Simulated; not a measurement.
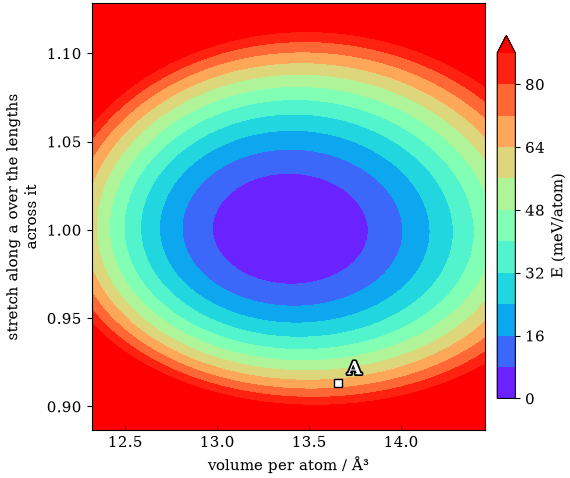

Al₂Ru (Fddd, No. 70; 6 atoms in the cell). The energy is mapped over volume and the cell's shape. Coordinates scanned: (1) volume per atom; (2) stretch along a over the lengths across it, relative to the relaxed cell. Nothing is relaxed (fractional coordinates fixed). The grid has 9 × 9 points. Points are written as (first, second). Energies: meV/atom, counted from the lowest grid point. 45 points of the grid have a gap on the k-mesh. Level of theory: DFT LDA, scalar-relativistic, plane waves, PAW. Settings: cutoff 420 eV, k-mesh 10×10×10, gaussian smearing 0.03 eV, no spin polarisation.

Drawn: filled contours, one colour for all values above the top of the scale, the point A. Between grid points the surface is interpolated.

### Which way does the force act at A, and how strong is it?

A, at (13.655 Å³, 0.913), is not a stationary point. The computed force is 13 meV/atom for each Å³ towards smaller values of volume per atom and 1500 meV/atom for each unit towards larger values of the second coordinate.

PAW datasets: the set soft_1.

The run behind this (6 atoms in its input) took 16 min on 4 threads of Arm Neoverse N1. The command was `dft run input.yaml --threads 4 --pin off --max-ram 8192MiB --backend cpu --events-out ev --progress --plain --runs-dir out`. The host was shared, and the program was a development build.
